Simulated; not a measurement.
System: SnO₂ (space group R-3m).

How it was computed, with an electronic-structure code: plane-wave DFT, no spin polarisation; energies at scaled volumes of the given cell, shape and fractions fixed, counted from the fit's minimum, third-order Birch-Murnaghan fit. All runs: no spin polarisation.

k mesh 10×10×10; occupations Fermi–Dirac; smearing width 0.05 eV; potentials built-in PAW.

Settings that differ: r2SCAN: density cutoff 2000 eV, wave cutoff 500 eV; PBEsol: density cutoff 1680 eV, wave cutoff 420 eV.

Predict the pressure against volume, with one curve for each functional. The cases: r2SCAN; PBEsol.

The fitted equilibrium volumes, smallest first, are r2SCAN 13.830, PBEsol 13.988 Å³/atom. The fitted bulk moduli, smallest first, are PBEsol 156.4, r2SCAN 170.6 GPa. For r2SCAN, the pressure falls from 2.62 GPa at volume 13.63 Å³/atom to −14.00 GPa at 15.37 Å³/atom, and changes sign near 13.83 Å³/atom. For PBEsol, the pressure falls from 4.36 GPa at volume 13.63 Å³/atom to −11.74 GPa at 15.37 Å³/atom, and changes sign near 13.99 Å³/atom.

r2SCAN:
```
volume (Å³/atom)  pressure (GPa)
           13.63            2.62
           13.92           -1.04
           14.21           -4.29
           14.50           -7.18
           14.79           -9.73
           15.08          -12.00
           15.37          -14.00
```

PBEsol:
```
volume (Å³/atom)  pressure (GPa)
           13.63            4.36
           13.92            0.82
           14.21           -2.33
           14.50           -5.12
           14.79           -7.60
           15.08           -9.80
           15.37          -11.74
```

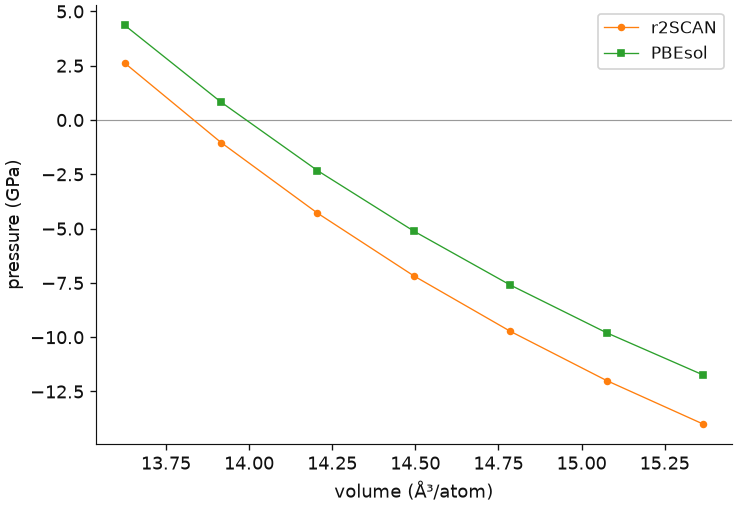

Note: the atomic fractions, and in a volume scan the shape, are frozen while scaling, which makes layered, chain and framework solids too stiff.

Wall time of the runs with 3 atoms in the input: PBEsol single point (7 runs), 3.2 to 6.1 s each; r2SCAN single point (7 runs), 6.1 to 13 s each; PBEsol equation of state, 33 s; r2SCAN equation of state, 64 s. They ran on one thread of Intel Xeon at 2.3 GHz. The times give a sense of scale, and aren't a controlled comparison. The hosts were shared with other jobs. The program was a development build.
